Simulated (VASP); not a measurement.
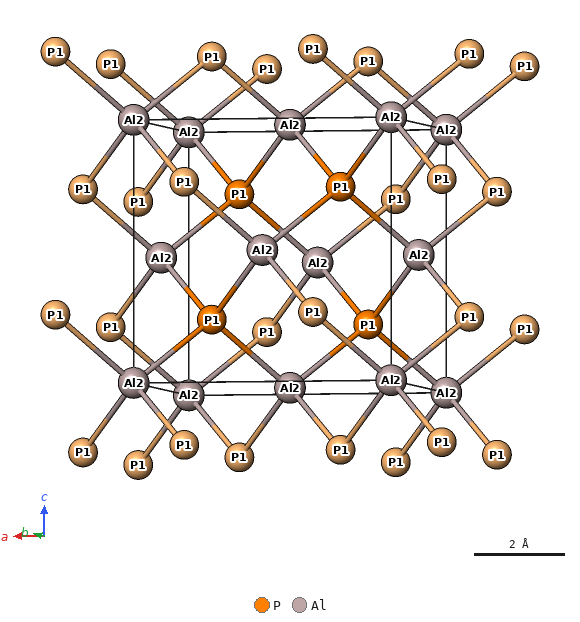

The structure as given in the input (ball-and-stick view of the cell 4 times as large as that of the calculation, set on its symmetry axes, seen at an oblique angle; neighbours outside the cell are drawn fainter; atoms are numbered from 1 in the order of the input).

**Optical-spectrum calculation of AlP (part 1 of 3)**

The run: optical-spectrum calculation of AlP (F-43m, 2 atoms in the cell). Method and program: Kohn-Sham DFT of a periodic cell, PBEsol, VASP PAW PBE potentials, recommended, no spin polarisation (VASP 6.6.1).

The structure derives from an entry of the Crystallography Open Database. It belongs to a series of runs on one base structure; here: volume scaled by 1.25.

OSZICAR:
```
N       E                     dE             d eps       ncg     rms          rms(c)
DAV:   1     0.177530390236E+02    0.17753E+02   -0.21841E+03  3016   0.114E+02
DAV:   2    -0.101319428339E+02   -0.27885E+02   -0.26226E+02  3736   0.368E+01
DAV:   3    -0.108780835706E+02   -0.74614E+00   -0.73919E+00  3776   0.521E+00
DAV:   4    -0.108804429407E+02   -0.23594E-02   -0.23584E-02  3788   0.287E-01
DAV:   5    -0.108804551784E+02   -0.12238E-04   -0.12237E-04  3752   0.212E-02    0.357E+00
RMM:   6    -0.106056686268E+02    0.27479E+00   -0.64279E-03  3257   0.124E-01    0.231E+00
RMM:   7    -0.105712275915E+02    0.34441E-01   -0.27182E-03  3563   0.949E-02    0.101E+00
RMM:   8    -0.105683218184E+02    0.29058E-02   -0.29349E-03  3855   0.887E-02    0.168E-01
RMM:   9    -0.105685710885E+02   -0.24927E-03   -0.12491E-04  3984   0.205E-02    0.355E-02
RMM:  10    -0.105685860536E+02   -0.14965E-04   -0.14345E-05  4038   0.665E-03    0.869E-03
RMM:  11    -0.105685863201E+02   -0.26654E-06   -0.11818E-06  4212   0.213E-03
   1 F= -.10568586E+02 E0= -.10568586E+02  d E =-.782112E-11
 imaginary and real dielectric function
```

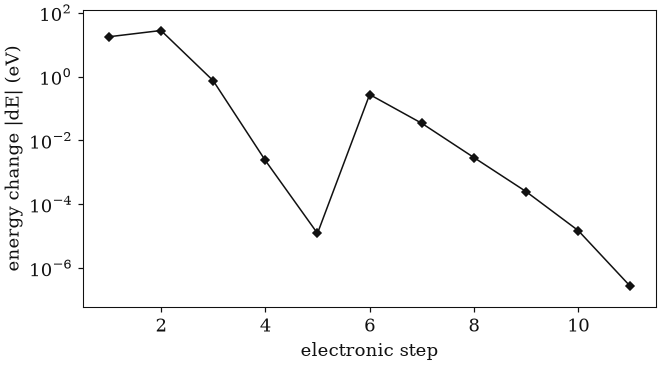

Convergence of the self-consistent field: energy change |dE| against the electronic step. It takes 11 electronic steps. The density is held fixed in the first few steps, and dE rises again when its update begins.

Parts of OUTCAR:
```
EDIFF = 1E-6
   ENCUT = 520
   GGA = PS
   ISIF = 2
   ISMEAR = 0
   LASPH = T
   LREAL = F
   NELM = 60
   PREC = Accurate

 ion  position               nearest neighbor table
   1  0.750  0.750  0.750-   2 2.54   2 2.54   2 2.54   2 2.54
   2  0.000  0.000  0.000-   1 2.54   1 2.54   1 2.54   1 2.54

  LATTYP: Found a face centered cubic cell.
 ALAT       =     5.8719117476

  Lattice vectors:

 A1 = (   0.0000000000,   2.9359558738,   2.9359558738)
 A2 = (   2.9359558738,   0.0000000000,   2.9359558738)
 A3 = (   2.9359558738,   2.9359558738,   0.0000000000)

Analysis of symmetry for initial positions (statically):
=====================================================================
 Subroutine PRICEL returns:
 Original cell was already a primitive cell.

 Routine SETGRP: Setting up the symmetry group for a
 face centered cubic supercell.

 Subroutine GETGRP returns: Found 24 space group operations
 (whereof 24 operations were pure point group operations)
 out of a pool of 48 trial point group operations.

The static configuration has the point symmetry T_d .

Analysis of symmetry for dynamics (positions and initial velocities):
=====================================================================
 Subroutine PRICEL returns:
 Original cell was already a primitive cell.

 Routine SETGRP: Setting up the symmetry group for a
 face centered cubic supercell.

 Subroutine GETGRP returns: Found 24 space group operations
 (whereof 24 operations were pure point group operations)
 out of a pool of 48 trial point group operations.

The dynamic configuration has the point symmetry T_d .

 Subroutine INISYM returns: Found 24 space group operations
 (whereof 24 operations are pure point group operations),
 and found     1 'primitive' translations

----------------------------------------------------------------------------------------

                                     Primitive cell

  volume of cell :      50.6149

  direct lattice vectors                    reciprocal lattice vectors
     0.000000000  2.935955874  2.935955874    -0.170302287  0.170302287  0.170302287
     2.935955874  0.000000000  2.935955874     0.170302287 -0.170302287  0.170302287
     2.935955874  2.935955874  0.000000000     0.170302287  0.170302287 -0.170302287

  length of vectors
     4.152068615  4.152068615  4.152068615     0.294972214  0.294972214  0.294972214

  position of ions in fractional coordinates (direct lattice)
     0.750000000  0.750000000  0.750000000
     0.000000000  0.000000000  0.000000000

  ion indices of the primitive-cell ions
   primitive index   ion index
                 1           1
                 2           2

----------------------------------------------------------------------------------------

 KPOINTS: k-points

Automatic generation of k-mesh.
 Grid dimensions read from file:
 generate k-points for:    8    8    8

 Generating k-lattice:

  Cartesian coordinates                     Fractional coordinates (reciprocal lattice)
    -0.021287786  0.021287786  0.021287786     0.125000000  0.000000000  0.000000000
     0.021287786 -0.021287786  0.021287786     0.000000000  0.125000000  0.000000000
     0.021287786  0.021287786 -0.021287786     0.000000000  0.000000000  0.125000000

  Length of vectors
     0.036871527  0.036871527  0.036871527

  Shift w.r.t. Gamma in fractional coordinates (k-lattice)
     0.000000000  0.000000000  0.000000000

 Subroutine IBZKPT returns following result:
 ===========================================

 Found     29 irreducible k-points:

 Following reciprocal coordinates:
            Coordinates               Weight
  0.000000  0.000000  0.000000      1.000000
  0.125000  0.000000  0.000000      8.000000
  0.250000  0.000000  0.000000      8.000000
  0.375000  0.000000  0.000000      8.000000
  0.500000  0.000000  0.000000      4.000000
  0.125000  0.125000  0.000000      6.000000
  0.250000  0.125000  0.000000     24.000000
  0.375000  0.125000  0.000000     24.000000
  0.500000  0.125000  0.000000     24.000000
 -0.375000  0.125000  0.000000     24.000000
 -0.250000  0.125000  0.000000     24.000000
 -0.125000  0.125000  0.000000     12.000000
  0.250000  0.250000  0.000000      6.000000
  0.375000  0.250000  0.000000     24.000000
  0.500000  0.250000  0.000000     24.000000
 -0.375000  0.250000  0.000000     24.000000
 -0.250000  0.250000  0.000000     12.000000
  0.375000  0.375000  0.000000      6.000000
  0.500000  0.375000  0.000000     24.000000
 -0.375000  0.375000  0.000000     12.000000
  0.500000  0.500000  0.000000      3.000000
  0.375000  0.250000  0.125000     24.000000
  0.500000  0.250000  0.125000     48.000000
 -0.375000  0.250000  0.125000     24.000000
 [... further k-points ...]
   k-points           NKPTS =     29   k-points in BZ     NKDIM =     29   number of bands    NBANDS=     52
   number of dos      NEDOS =   1000   number of ions     NIONS =      2
   total plane-waves  NPLWV =  32768
   dimension x,y,z NGX =    32 NGY =   32 NGZ =   32
   dimension x,y,z NGXF=    64 NGYF=   64 NGZF=   64
   ions per type =               1   1
   NGX,Y,Z   is equivalent  to a cutoff of  12.81, 12.81, 12.81 a.u.
   NGXF,Y,Z  is equivalent  to a cutoff of  25.63, 25.63, 25.63 a.u.
 SYSTEM =  unknown system
   PREC   = accura    normal or accurate (medium, high low for compatibility)
   ISTART =      0    job   : 0-new  1-cont  2-samecut
   ICHARG =      2    charge: 1-file 2-atom 10-const
   ISPIN  =      1    spin polarized calculation?
   LNONCOLLINEAR =      F non collinear calculations
   LSORBIT =      F    spin-orbit coupling
   LASPH  =      T    aspherical Exc in radial PAW
   ENCUT  =  520.0 eV  38.22 Ry    6.18 a.u.   7.72  7.72  7.72*2*pi/ulx,y,z
   NELM   =     60;   NELMIN=  2; NELMDL= -5     # of ELM steps
   EDIFF  = 0.1E-05   stopping-criterion for ELM
   LREAL  =      F    real-space projection
   EDIFFG = 0.1E-04   stopping-criterion for IOM
   NSW    =      0    number of steps for IOM
   IBRION =     -1    ionic relax: 0-MD 1-quasi-New 2-CG
   NFREE  =      0    steps in history (QN), initial steepest desc. (CG)
   ISIF   =      2    stress and relaxation
   ISYM   =      2    0-nonsym 1-usesym 2-fastsym
   POTIM  = 0.5000    time-step for ionic-motion
   TEBEG  =    0.0;   TEEND  =   0.0 temperature during run
   PSTRESS=    0.0 pullay stress
   NELECT =       8.0000    total number of electrons
   NUPDOWN=      -1.0000    fix difference up-down
   EMIN   =  10.00;   EMAX   =-10.00  energy-range for DOS
   EFERMI =   0.00;   METHOD = LEGACY
   ISMEAR =     0;   SIGMA  =   0.10  broadening in eV -4-tet -1-fermi 0-gaus
   EFERMI_NEDOS =   21; number of points for ismear=-14 and -15
   IALGO  =     68    algorithm
   IMIX   =      4    mixing-type and parameters
     AMIX     =   0.40;   BMIX     =  1.00
     AMIX_MAG =   1.60;   BMIX_MAG =  1.00
  volume/ion in A,a.u.               =      25.31       170.78
  Fermi-wavevector in a.u.,A,eV,Ry     =   0.885140  1.672672 10.659795  0.783473
  Thomas-Fermi vector in A             =   2.006134
   LORBIT       =      0    0 simple, 1 ext, 2 COOP (PROOUT), +10 PAW based schemes
   GGA     = PS    functional components
   LHFCALC =     F    Hartree Fock is set to
   AEXX    =    0.0000 exact exchange contribution
   IVDW    =     0    specifies the selected vdW correction
   LEPSILON=     F    determine dielectric tensor
   LRPA    =     F    only Hartree local field effects (RPA)
 non-spin polarized calculation
 RMM-DIIS sequential band-by-band and
 Gauss-broadening in eV      SIGMA  =   0.10
  energy-cutoff  :      520.00
  volume of cell :       50.61
 maximum number of plane-waves:      1380
   NGX = 15   NGY = 15   NGZ = 15

 number of electron       8.0000000 magnetization

 Free energy of the ion-electron system (eV)
  ---------------------------------------------------
  ext. energy  EPLUGINS =         0.00000000
  ---------------------------------------------------
  free energy    TOTEN  =       -10.56858632 eV

  energy without entropy =      -10.56858632  energy(sigma->0) =      -10.56858632

 E-fermi :   3.1456     XC(G=0):  -8.5523     alpha+bet : -9.2120

 val. band max:        2.7265809585   @ k =   0.0000   0.0000   0.0000
 cond. band min:       4.2017291230   @ k =   0.0000   0.0000   0.0000
 fundamental gap:      1.4751481645
 Fermi energy:         3.1456224623

 k-point     1 :       0.0000    0.0000    0.0000
  band No.  band energies     occupation
      1      -7.6814      2.00000
      2       2.7266      2.00000
      3       2.7266      2.00000
      4       2.7266      2.00000
      5       4.2017      0.00000
      6       6.9210      0.00000
      7       6.9210      0.00000
      8       6.9210      0.00000
      9      11.2499      0.00000
     10      11.2499      0.00000
     11      11.4310      0.00000
     12      13.9608      0.00000
     13      13.9608      0.00000
     14      13.9608      0.00000
     15      17.2043      0.00000
     16      24.0890      0.00000

 k-point     2 :       0.1250    0.0000    0.0000
  band No.  band energies     occupation
      1      -7.5489      2.00000
      2       1.4952      2.00000
      3       2.6058      2.00000
      4       2.6058      2.00000
      5       4.9939      0.00000
      6       7.0972      0.00000
      7       7.1514      0.00000
      8       7.1514      0.00000
      9      10.8127      0.00000
     10      10.8127      0.00000
     11      12.1037      0.00000
     12      13.4537      0.00000
     13      14.9796      0.00000
     14      14.9796      0.00000
     15      18.3150      0.00000
     16      21.9361      0.00000

 k-point     3 :       0.2500    0.0000    0.0000
  band No.  band energies     occupation
      1      -7.1834      2.00000
      2      -0.1534      2.00000
      3       2.3602      2.00000
      4       2.3602      2.00000
      5       5.0565      0.00000
      6       7.4687      0.00000
      7       7.4687      0.00000
      8       8.3283      0.00000
      9      10.7222      0.00000
     10      10.7222      0.00000
     11      12.0819      0.00000
     12      14.5504      0.00000
     13      16.8729      0.00000
     14      16.8729      0.00000
     15      18.9964      0.00000
     16      19.5035      0.00000

 k-point     4 :       0.3750    0.0000    0.0000
  band No.  band energies     occupation
      1      -6.7173      2.00000
      2      -1.4572      2.00000
      3       2.1591      2.00000
      4       2.1591      2.00000
      5       4.7802      0.00000
      6       7.4331      0.00000
      7       7.4331      0.00000
      8       9.7297      0.00000
      9      11.7981      0.00000
     10      11.7981      0.00000
     11      11.9626      0.00000
     12      15.6387      0.00000
     13      16.0516      0.00000
     14      16.0516      0.00000
     15      18.3086      0.00000
     16      20.1592      0.00000

 k-point     5 :       0.5000    0.0000    0.0000
  band No.  band energies     occupation
      1      -6.4729      2.00000
      2      -1.9895      2.00000
      3       2.0851      2.00000
      4       2.0851      2.00000
      5       4.6644      0.00000
      6       7.3533      0.00000
      7       7.3533      0.00000
      8      10.1247      0.00000
      9      12.7512      0.00000
     10      13.5136      0.00000
     11      13.5136      0.00000
     12      13.9186      0.00000
     13      13.9186      0.00000
     14      14.4344      0.00000
     15      20.6421      0.00000
     16      21.6783      0.00000

 [... the levels of 18 k-points are left out ...]

 k-point    24 :      -0.3750    0.2500    0.1250
  band No.  band energies     occupation
      1      -6.2502      2.00000
      2      -1.7691      2.00000
      3       0.5755      2.00000
      4       1.5393      2.00000
      5       6.1069      0.00000
      6       6.9288      0.00000
      7       8.7746      0.00000
      8       9.6301      0.00000
      9      10.7035      0.00000
     10      13.1044      0.00000
     11      14.0152      0.00000
     12      14.5148      0.00000
     13      16.5387      0.00000
     14      17.5635      0.00000
     15      19.6289      0.00000
     16      19.8345      0.00000

 [... further k-points ...]

 [bands above 16 left out]

------------------------ aborting loop because EDIFF is reached ----------------------------------------

  FORCE on cell =-STRESS in cart. coord.  units (eV):
  Direction    XX          YY          ZZ          XY          YZ          ZX
  --------------------------------------------------------------------------------------
  -------------------------------------------------------------------------------------
  Total       -3.7095662     -3.7095662     -3.7095662      0.0000000      0.0000000      0.0000000
  in kB     -117.4235325   -117.4235325   -117.4235325      0.0000000      0.0000000      0.0000000
  external PRESSURE =    -117.4235325 kB  Pullay stress =       0.0000000 kB

 VOLUME and BASIS-vectors are now :
 -----------------------------------------------------------------------------
  energy-cutoff  :      520.00
  volume of cell :       50.61
      direct lattice vectors                 reciprocal lattice vectors
     0.000000000  2.935955874  2.935955874    -0.170302287  0.170302287  0.170302287
     2.935955874  0.000000000  2.935955874     0.170302287 -0.170302287  0.170302287
     2.935955874  2.935955874  0.000000000     0.170302287  0.170302287 -0.170302287

 POSITION                                       TOTAL-FORCE (eV/Angst)
 -----------------------------------------------------------------------------------
      4.40393      4.40393      4.40393        -0.000000     -0.000000     -0.000000
      0.00000      0.00000      0.00000         0.000000      0.000000      0.000000
 -----------------------------------------------------------------------------------
    total drift:                                0.000000      0.000000      0.000000

  FREE ENERGIE OF THE ION-ELECTRON SYSTEM (eV)
  ---------------------------------------------------
  free  energy   TOTEN  =       -10.5685863201 eV

  energy  without entropy=      -10.5685863201  energy(sigma->0) =      -10.56858632

 electrical conductivity sigma (Mega S m-1) (frequency dependency in vasprun.xml)
  --------------------------------------------------------------------------------------
       0.000       0.000      -0.000
      -0.000       0.000      -0.000
       0.000      -0.000       0.000
```

The command was `mpirun -np 1 vasp_std > vasp.out`.
